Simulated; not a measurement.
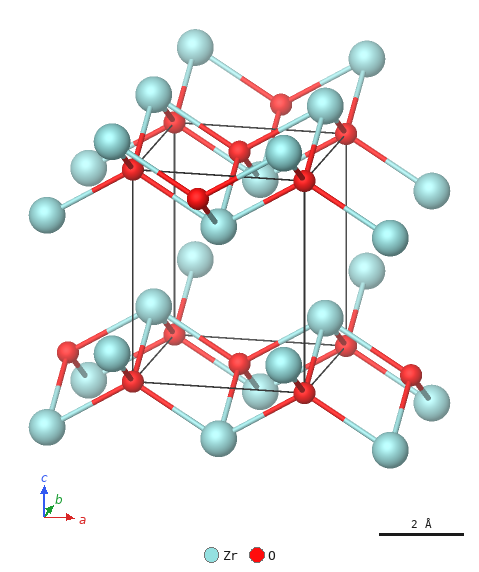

This is the input geometry for a relaxation of a crystal of ZrO (a generated structure, set up in P4/nmm) (coarse preliminary run). A ball-and-stick model of the cell of the calculation, seen slightly off an axis.

Case: Sn → Zr on all its sites, cell and atoms relaxed.

All numbers below come from an electronic-structure code, DFT PBEsol, scalar-relativistic, plane waves, PAW.

Input
```yaml
crystal:
  lattice:
    - [4.229319173, 0.0, 0.0]
    - [0.0, 4.229319173, 0.0]
    - [0.0, 0.0, 5.283108072]
  atoms:
    - { symbol: Zr, position: [0.0, 0.5, 0.2423994222] }
    - { symbol: Zr, position: [0.5, 0.0, 0.7576005778] }
    - { symbol: O, position: [0.5, 0.5, 0.0] }
    - { symbol: O, position: [0.0, 0.0, 0.0] }
basis:
  ecutwfc: 420
kpoints:
  mp_grid: { grid: [6, 6, 4] }
hamiltonian:
  xc: pbesol
scf:
  occupations: { method: gaussian, width: 0.1 }
output:
  forces: true
  stress: true
  eigenvalues: true
relax:
  adjacent_minimum: "off"
  f_tol: 0.05
  max_steps: 60
  cell: { stress_tol: 0.5 }
```

Command:
```bash
dft run input.yaml --threads 1 --pin off --max-ram 2560MiB --backend cpu --events-out ev --progress --plain --runs-dir out
```

**Where does the relaxation end?**

After 7 accepted moves (9 points after the start) the energy has fallen by 1201 meV per atom. Largest force component: 3.7 eV/Å at the start, 0.00029 eV/Å at the end. The pressure goes from −29.96 to −0.02 GPa. The SCF was repeated twice at an unchanged geometry on a basis and grid sized afresh for the cell, which shifted the energy by 3.0 meV per atom at most. The largest moves relative to the cell, 0.035 Å, are those of Zr1 and Zr2. Zr2 goes along +c. O stays in place. The drawn cell changes as follows: a = b 4.229 → 3.587 Å (−15.2 %), c 5.283 → 4.835 Å (−8.5 %); the volume changes by −34.2 %. Near-neighbour distances that change, for instance: Zr1–Zr2 3.937 → 3.406 Å, Zr1–O3 2.472 → 2.123 Å. Bond angles that change, for instance: O3–Zr1–O3 117.6° → 115.3°, Zr1–O3–Zr1 117.6° → 115.3°. The space group stays P4/nmm (No. 129). The run took 48 s on 1 thread of Intel(R) Xeon(R) Platinum 8259CL CPU @ 2.50GHz (Skylake/Cascade Lake) (shared host), peak memory 0.44 GiB.

The end point in the same view:

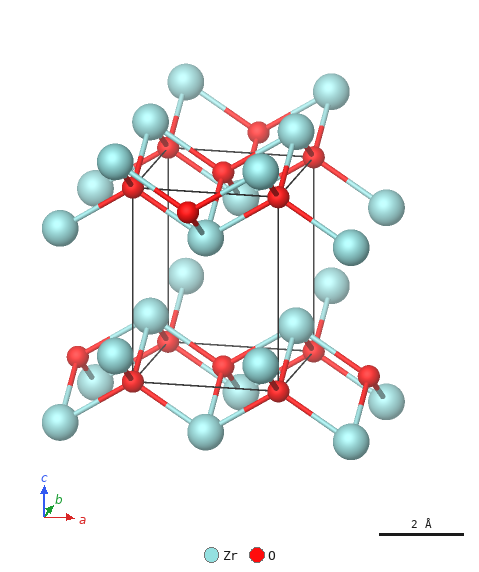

Limits of the set-up: without a dispersion correction the spacing of layers or molecules that only dispersion holds together is unreliable.
